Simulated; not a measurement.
Start from this file.

```cif
data_structure
_symmetry_space_group_name_H-M 'P 1'
_symmetry_Int_Tables_number 1
_cell_length_a 4.3797
_cell_length_b 4.3797
_cell_length_c 4.3797
_cell_angle_alpha 90.000
_cell_angle_beta 90.000
_cell_angle_gamma 90.000
_cell_volume 84.01
loop_
_atom_site_label
_atom_site_type_symbol
_atom_site_fract_x
_atom_site_fract_y
_atom_site_fract_z
_atom_site_occupancy
Si1 Si 0.00000 0.00000 0.00000 1
C1 C 0.25000 0.25000 0.25000 1
Si2 Si 0.00000 0.50000 0.50000 1
C2 C 0.25000 0.75000 0.75000 1
Si3 Si 0.50000 0.00000 0.50000 1
C3 C 0.75000 0.25000 0.75000 1
Si4 Si 0.50000 0.50000 0.00000 1
C4 C 0.75000 0.75000 0.25000 1
```

### What would you see if this were drawn?

Its composition is SiC. The atoms follow space group F-43m (No. 216); the Bravais lattice is face-centred cubic. The structure is of the kind named zinc blende (sphalerite type). One cell contains 4 Si, 4 C, 8 atoms in all. Each Si has four C in a tetrahedral arrangement at 1.90 Å. C is coordinated by four Si in a tetrahedral arrangement at 1.90 Å. The bonds build a three-dimensional framework.

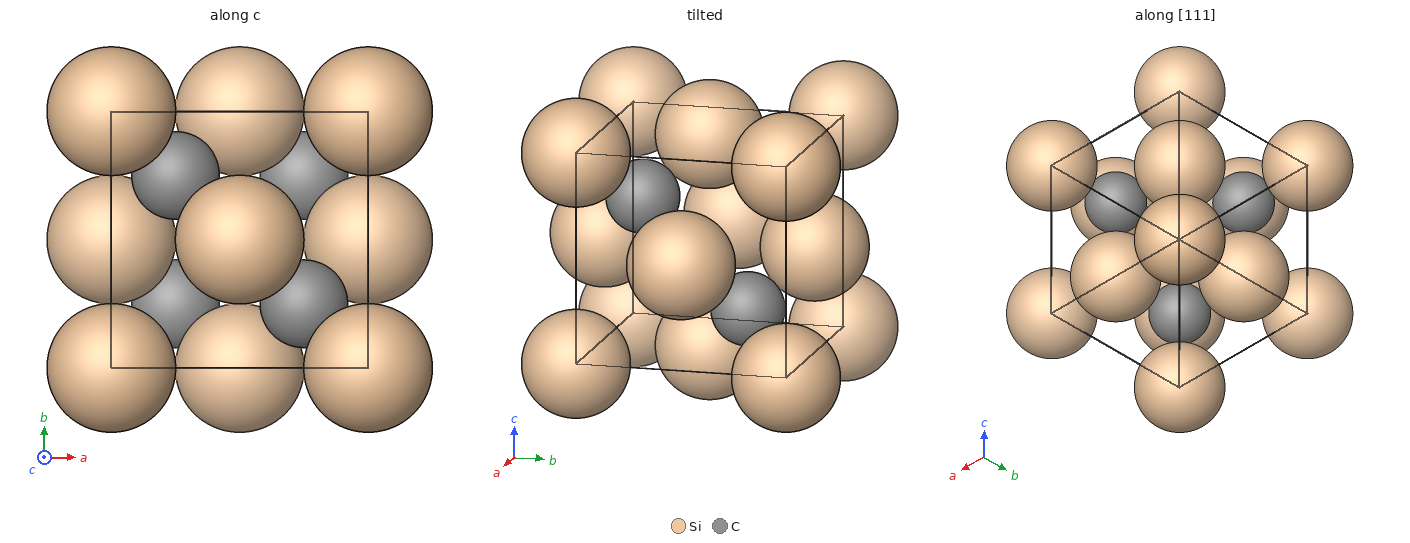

Space-filling model, viewed along the c axis, slightly off an axis and along [111]. The lines enclose the conventional unit cell; boundary atoms appear with their images. Colours: silicon light orange, carbon grey.

The structure comes from a structure based on an entry of the Crystallography Open Database. The final geometry of a relaxation with the program, DFT PBE, scalar-relativistic, plane waves, PAW is shown.

Cost: a run of the PBE cell relaxation behind this (2 atoms in its input) took 3.7 s (wall time) on 4 threads of Arm Neoverse V1, with a peak memory of 0.3 GiB. The command was `dft run input.yaml --threads 4 --pin off --max-ram 9216MiB --backend cpu --events-out ev --progress --plain --runs-dir out`. The host was shared, so the time is rough. The program was a development build.
